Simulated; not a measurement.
Structure data:

```xyz
8
Lattice="4.4012 0.0000 0.0000 0.0000 4.4012 0.0000 0.0000 0.0000 4.4012" Properties=species:S:1:pos:R:3 pbc="T T T"
Al    2.2006    2.2006    0.0000
Al    2.2006    0.0000    2.2006
Al    0.0000    2.2006    2.2006
Ga    0.0000    0.0000    0.0000
N     3.2765    3.2765    1.1247
N     3.2765    1.1247    3.2765
N     1.1247    3.2765    3.2765
N     1.1247    1.1247    1.1247
```

> Work out the structure from the coordinates.

The compound is Al₃GaN₄. Its lattice is primitive cubic, its space group P-43m (No. 215). Cell content: 3 Al, 1 Ga, 4 N, that is 1 formula unit. The neighbours of Al are four N in a tetrahedral arrangement at 1.89 Å. The Ga atoms are each bonded to four N in a tetrahedral arrangement at 1.95 Å. N is coordinated by three Al and one Ga in a tetrahedral arrangement (1.89 Å to Al, 1.95 Å to Ga). The bonds build a three-dimensional framework.

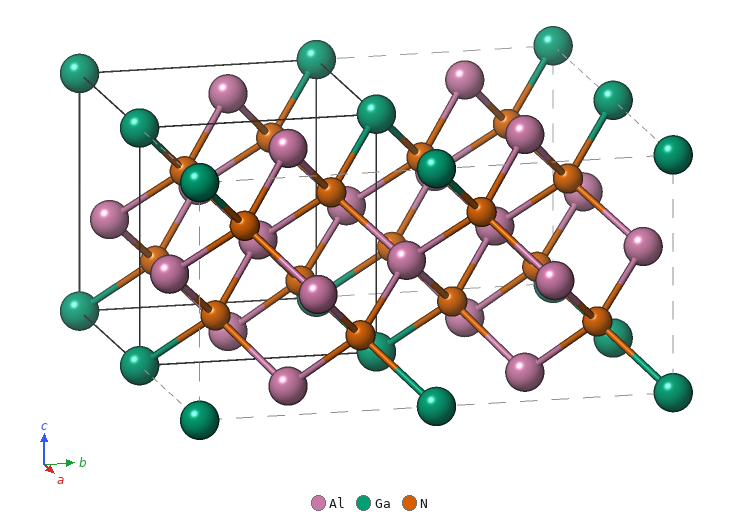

Shown here is a ball-and-stick view of the crystal, taken slightly off an axis. The solid box is one conventional unit cell, and 2×2×1 cells are shown.

Origin of the cell: a structure listed in the Materials Project. It was relaxed with DFT r2SCAN, scalar-relativistic, plane waves, PAW.

Time and hardware: the r2SCAN cell relaxation behind this (8 atoms in its input) needed 34 s on one thread of AMD EPYC 7R43 (Zen 3), with a peak memory of 0.59 GiB. The command was `dft run input.yaml --threads 1 --pin off --max-ram 3072MiB --backend cpu --events-out ev --progress --plain --runs-dir out`. The host was shared, and the program was a development build.
